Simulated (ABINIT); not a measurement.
# YbP (Fm-3m) in ABINIT: further runs

One crystal, YbP, is run at these levels: r2SCAN; tasks: single point.

Program: ABINIT 10.8.3 (patched build). These are calculated values, not measurements. Logs are shortened: lines on timing, memory, paths and dates and some standing lists are left out, and cuts for length are marked. The log counts tension as positive stress, the text compression.

## (1) The structure

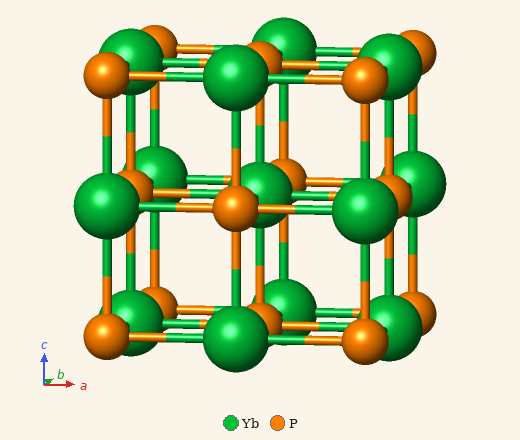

The structure, seen slightly off an axis (ytterbium green, phosphorus orange).

## (2) Single point, r2SCAN, collinear spin, ferromagnetic start

Input file run.abi:

```
# Pseudopotentials
pp_dirpath "./"
pseudos "Yb.GGA_PBE-dft.xml, P.GGA_PBE-dft.xml"

# Structure
acell 7.4181261303 7.4181261303 7.4181261303
rprim
     0.0000000000     0.7071067812     0.7071067812
     0.7071067812     0.0000000000     0.7071067812
     0.7071067812     0.7071067812     0.0000000000
ntypat 2
znucl 70 15
natom 2
typat 1 2
xred
     0.5000000000     0.5000000000     0.5000000000
     0.0000000000     0.0000000000     0.0000000000

# Plane-wave basis
ecut 489.804952 eV
pawecutdg 36.0

# k points
kptopt 1
ngkpt 8 8 8
nshiftk 1
shiftk 0.0 0.0 0.0

# Exchange and correlation
ixc -497498
usekden 1
pawxcdev 0

# Bands and occupations
nband 22
occopt 3
tsmear 0.05 eV

# Spin
nsppol 2
spinat
     0.0000000000     0.0000000000     1.0000000000
     0.0000000000     0.0000000000     0.0000000000

# SCF cycle
nstep 100
tolvrs 1.0e-7

# Output
iomode 3
prtwf 0
prtden 0
prteig 0
prtebands 0
```

Potentials or basis: unnamed-code PAW PBE default generated set, frozen core.

Started as:

```bash
> mpirun --bind-to none -np 4 abinit run.abi > log 2>&1
```

run.abo:

```text
[... set-up lines left out ...]
 ETOT  1  -217.13522656912    -2.171E+02 6.913E+00 4.001E+02 1.237E+00 1.237E+00
 ETOT  2  -221.47842469238    -4.343E+00 4.468E+00 6.875E+02 1.083E+00 1.541E-01
 ETOT  3  -217.54418084553     3.934E+00 3.045E+00 1.511E+02 1.293E-01 2.477E-02
 ETOT  4  -217.55356674190    -9.386E-03 1.251E+00 1.276E+02 1.894E-02 1.906E-02
 ETOT  5  -217.61496734232    -6.140E-02 2.160E-01 1.365E+02 1.150E-02 2.292E-02
 ETOT  6  -217.46832601142     1.466E-01 2.186E-01 9.206E+01 1.009E-01 9.893E-02
 ETOT  7  -217.25072982035     2.176E-01 3.283E-01 1.572E+01 7.769E-02 7.180E-02
 ETOT  8  -217.26325991600    -1.253E-02 1.686E-01 1.676E+01 1.147E-01 1.865E-01
 ETOT  9  -217.27415618637    -1.090E-02 7.902E-02 2.884E+01 1.916E-02 1.673E-01
 ETOT 10  -217.29285189359    -1.870E-02 2.371E-02 6.616E+01 4.568E-01 2.895E-01
[... 27 lines left out ...]
 ETOT 38  -217.25606140009     1.345E-07 5.783E-03 1.730E-04 1.086E-03 3.800E-01
 ETOT 39  -217.25606167162    -2.715E-07 8.668E-04 3.436E-04 2.331E-03 3.777E-01
 ETOT 40  -217.25606149956     1.721E-07 7.267E-03 4.211E-05 3.760E-03 3.814E-01
 ETOT 41  -217.25606155478    -5.523E-08 6.352E-04 8.740E-05 1.452E-03 3.829E-01
 ETOT 42  -217.25606149558     5.920E-08 5.762E-03 6.410E-06 2.414E-03 3.805E-01
 ETOT 43  -217.25606149648    -8.938E-10 5.540E-04 7.024E-07 8.929E-05 3.806E-01
 ETOT 44  -217.25606149840    -1.922E-09 4.659E-03 7.671E-07 1.078E-04 3.807E-01
 ETOT 45  -217.25606149846    -6.156E-11 4.843E-04 1.409E-07 2.650E-04 3.809E-01
 ETOT 46  -217.25606149851    -5.389E-11 3.425E-03 2.873E-07 1.861E-05 3.809E-01
 ETOT 47  -217.25606149841     1.077E-10 4.202E-04 3.899E-08 1.088E-04 3.808E-01

 At SCF step   47       nres2   =  3.90E-08 < tolvrs=  1.00E-07 =>converged.

Result for kinetic energy density :

--------------------------------------------------------------------------------
 Total kinetic energy density [Ha/Bohr^3]
)     Maximum=    1.4813E+00  at reduced coord.    0.4889    0.5111    0.5111
)     Minimum=    2.4968E-03  at reduced coord.    0.2444    0.2444    0.2444
   Integrated=    1.6073E+01
 Spin up density      [Ha/Bohr^3]
)     Maximum=    7.4400E-01  at reduced coord.    0.4889    0.5111    0.5111
)     Minimum=    1.2618E-03  at reduced coord.    0.2444    0.2444    0.2444
   Integrated=    8.0757E+00
 Spin down density    [Ha/Bohr^3]
)     Maximum=    7.3733E-01  at reduced coord.    0.4889    0.5111    0.5111
)     Minimum=    1.2350E-03  at reduced coord.    0.2444    0.2444    0.2444
   Integrated=    7.9974E+00
 Magnetization (spin up - spin down) [Ha/Bohr^3]
)     Maximum=    6.6666E-03  at reduced coord.    0.4889    0.5111    0.5111
)     Minimum=   -3.8878E-05  at reduced coord.    0.5111    0.4889    0.1556
   Integrated=    7.8348E-02
 Relative magnetization (=zeta, between -1 and 1)
)     Maximum=    1.0734E-02  at reduced coord.    0.7556    0.7556    0.7556
)     Minimum=   -3.1484E-03  at reduced coord.    0.5111    0.4889    0.0889
--------------------------------------------------------------------------------

 Cartesian components of stress tensor (hartree/bohr^3)
  sigma(1 1)= -7.15048786E-05  sigma(3 2)=  0.00000000E+00
  sigma(2 2)= -7.15048786E-05  sigma(3 1)=  0.00000000E+00
  sigma(3 3)= -7.15048786E-05  sigma(2 1)=  0.00000000E+00

--- !ResultsGS
iteration_state: {dtset: 1, }
comment   : Summary of ground state results
lattice_vectors:
- [  0.0000000,   5.2454073,   5.2454073, ]
- [  5.2454073,   0.0000000,   5.2454073, ]
- [  5.2454073,   5.2454073,   0.0000000, ]
lattice_lengths: [   7.41813,    7.41813,    7.41813, ]
lattice_angles: [ 60.000,  60.000,  60.000, ] # degrees, (23, 13, 12)
lattice_volume:   2.8864739E+02
[... 63 lines left out ...]
   0.32295    0.32295    0.35572    0.35572    0.42773    0.58783
      occupation numbers for kpt#   1
   1.00000    1.00000    1.00000    1.00000    1.00000    1.00000    1.00000    1.00000
   1.00000    1.00000    1.00000    1.00000    0.00000    0.00000    0.00000    0.00000
   0.00000    0.00000    0.00000    0.00000    0.00000    0.00000
 prteigrs : prtvol=0 or 1, do not print more k-points.

 Eigenvalues (hartree) for nkpt=  29  k points, SPIN DOWN:
 kpt#   1, nband= 22, wtk=  0.00195, kpt=  0.0000  0.0000  0.0000 (reduced coord)
  -1.72185   -0.67408   -0.67408   -0.67408   -0.18608    0.18344    0.18344    0.18344
   0.19073    0.19073    0.19073    0.20459    0.26606    0.26606    0.26606    0.32427
   0.32427    0.32427    0.35677    0.35677    0.42865    0.58832
      occupation numbers for kpt#   1
   1.00000    1.00000    1.00000    1.00000    1.00000    1.00000    1.00000    1.00000
   0.99998    0.99998    0.99998    0.96075    0.00000    0.00000    0.00000    0.00000
   0.00000    0.00000    0.00000    0.00000    0.00000    0.00000
 prteigrs : prtvol=0 or 1, do not print more k-points.

--- !EnergyTerms
iteration_state     : {dtset: 1, }
comment             : Components of total free energy in Hartree
kinetic             :  1.60731055001020E+01
hartree             :  9.90599033446187E+01
xc                  : -8.29233110980150E+00
Ewald energy        : -1.43794267623008E+02
psp_core            :  5.96112069196951E+00
local_psp           : -2.33477277321820E+02
PAW spherical_terms :  4.72152506169964E+01
internal            : -2.17254495900943E+02
'-kT*entropy'       : -1.54592044879615E-03
total_energy        : -2.17256041821392E+02
total_energy_eV     : -5.91183806827489E+03
...

--- !EnergyTermsDC
iteration_state     : {dtset: 1, }
comment             : '"Double-counting" decomposition of free energy'
band_energy         : -4.47469761908515E+00
Ewald energy        : -1.43794267623008E+02
psp_core            :  5.96112069196951E+00
xc_dc               : -9.68516025491703E+01
PAW spherical_terms :  2.19049315213372E+01
internal            : -2.17254515577957E+02
'-kT*entropy'       : -1.54592044879615E-03
total_energy_dc     : -2.17256061498406E+02
total_energy_dc_eV  : -5.91183860371373E+03
...

--- !EnergyTermsWithPAWCore
iteration_state     : {dtset: 1, }
comment             : 'Components of total free energy, including PAW core contributions'
Total energy        : -1.33497558865306E+04
Total energy DC     : -1.33497559062077E+04
Total energy (eV)   : -3.63265363717944E+05
Total energy DC (eV): -3.63265364253382E+05
...

 Cartesian components of stress tensor (hartree/bohr^3)
  sigma(1 1)= -7.15048786E-05  sigma(3 2)=  0.00000000E+00
  sigma(2 2)= -7.15048786E-05  sigma(3 1)=  0.00000000E+00
  sigma(3 3)= -7.15048786E-05  sigma(2 1)=  0.00000000E+00

-Cartesian components of stress tensor (GPa)         [Pressure=  2.1037E+00 GPa]
- sigma(1 1)= -2.10374616E+00  sigma(3 2)=  0.00000000E+00
- sigma(2 2)= -2.10374616E+00  sigma(3 1)=  0.00000000E+00
- sigma(3 3)= -2.10374616E+00  sigma(2 1)=  0.00000000E+00

== END DATASET(S) ==============================================================
================================================================================

 -outvars: echo values of variables after computation  --------
            acell      7.4181261303E+00  7.4181261303E+00  7.4181261303E+00 Bohr
           etotal     -2.1725606150E+02
            fcart     -0.0000000000E+00 -0.0000000000E+00 -0.0000000000E+00
                      -0.0000000000E+00 -0.0000000000E+00 -0.0000000000E+00
            rprim      0.0000000000E+00  7.0710678120E-01  7.0710678120E-01
                       7.0710678120E-01  0.0000000000E+00  7.0710678120E-01
                       7.0710678120E-01  7.0710678120E-01  0.0000000000E+00
           strten     -7.1504878604E-05 -7.1504878604E-05 -7.1504878604E-05
                       0.0000000000E+00  0.0000000000E+00  0.0000000000E+00
           xangst      2.7757499982E+00  2.7757499982E+00  2.7757499982E+00
                       0.0000000000E+00  0.0000000000E+00  0.0000000000E+00
             xred      5.0000000000E-01  5.0000000000E-01  5.0000000000E-01
                       0.0000000000E+00  0.0000000000E+00  0.0000000000E+00
 Calculation completed.
```

It took 13 min on 4 MPI ranks of Arm Neoverse N1, shared host; peak memory 1.5 GiB.

What came out:

* Free energy: -5911.8386 eV
* Pressure: 2.1 GPa
* Band gap on the k mesh: none (metal or under the smearing width)
* Net moment: 0.40 μB per cell
* Site moments: Yb +0.38; P +0.01 μB

Levels at points of the mesh, in eV from the Fermi level:
Spin up:
```
           k point  band 11  band 12  band 13  band 14  band 15  band 16  band 17  band 18  band 19  band 20
(0.00, 0.00, 0.00)    -0.70    -0.70     1.38     1.38     1.38     3.06     3.06     3.06     3.95     3.95
(0.50, 0.00, 0.00)    -0.83    -0.82    -0.76    -0.76    -0.69     5.34     6.61     6.61     6.62     8.67
(0.50, 0.50, 0.00)    -0.77    -0.77    -0.75     0.23     0.23     0.74     5.09     5.34     7.71     7.71
```
Spin down:
```csv
k point,band 11,band 12,band 13,band 14,band 15,band 16,band 17,band 18,band 19,band 20
"(0.00, 0.00, 0.00)",-0.54,-0.16,1.51,1.51,1.51,3.10,3.10,3.10,3.98,3.98
"(0.50, 0.00, 0.00)",-0.53,-0.32,-0.30,-0.30,-0.10,5.38,6.65,6.65,6.66,8.71
"(0.50, 0.50, 0.00)",-0.42,-0.30,-0.08,0.40,0.40,0.77,5.13,5.37,7.76,7.76
```

Caveat: totals of a meta-GGA on PAW files have another zero than those of a GGA; small starting moments can end in a higher magnetic state in this program; the PAW data sets were made with another functional, which shifts forces and pressure a little; spin-orbit coupling is left out, which moves the levels of the heavy elements; without U or exact exchange the open f shell lies at the Fermi level, which spoils levels, moments and volumes; the atomic spheres overlap. The state reached can hang on the start; a lower one may exist.

## (3) Single point, r2SCAN, collinear spin, ferromagnetic start

Edit run.abi of step 2 so:

```diff
@@ -2,3 +2,3 @@
 pp_dirpath "./"
-pseudos "Yb.GGA_PBE-dft.xml, P.GGA_PBE-dft.xml"
+pseudos "Yb.GGA_PBE-JTH.xml, P.GGA_PBE-JTH.xml"
 
@@ -19,4 +19,4 @@
 # Plane-wave basis
-ecut 489.804952 eV
-pawecutdg 36.0
+ecut 653.073270 eV
+pawecutdg 46.0
```

Potentials or basis: JTH PAW PBE v2.0.

Started as:

```bash
> mpirun --bind-to none -np 4 abinit run.abi > log 2>&1
```

Run time: 14 min. Hardware: 4 MPI ranks of Arm Neoverse N1, shared host; peak memory 0.84 GiB.

Results (log left out):

```
Free energy                                           : -5910.9239 eV
Pressure                                              : 3.7 GPa
Band gap on the k mesh                                : none (metal or under the smearing width)
Net moment                                            : 0.39 μB per cell
Site moments                                          : Yb +0.36; P +0.00 μB
Valence electrons inside the program's atomic spheres : Yb 21.82; P 1.60
```

Levels at points of the mesh, in eV from the Fermi level:
Spin up:
```csv
k point,band 13,band 14,band 15,band 16,band 17,band 18
"(0.00, 0.00, 0.00)",1.43,1.43,1.43,2.96,2.96,2.96
"(0.50, 0.00, 0.00)",-0.69,-0.69,-0.62,5.42,6.48,6.48
"(0.50, 0.50, 0.00)",-0.68,0.27,0.27,0.64,5.00,5.21
```
Spin down:
```tsv
k point	band 13	band 14	band 15	band 16	band 17	band 18
(0.00, 0.00, 0.00)	1.57	1.57	1.57	2.99	2.99	2.99
(0.50, 0.00, 0.00)	-0.25	-0.25	-0.14	5.46	6.51	6.51
(0.50, 0.50, 0.00)	-0.14	0.46	0.46	0.67	5.04	5.26
```

Caveat: totals of a meta-GGA on PAW files have another zero than those of a GGA; small starting moments can end in a higher magnetic state in this program; the PAW data sets were made with another functional, which shifts forces and pressure a little; spin-orbit coupling is left out, which moves the levels of the heavy elements; without U or exact exchange the open f shell lies at the Fermi level, which spoils levels, moments and volumes.
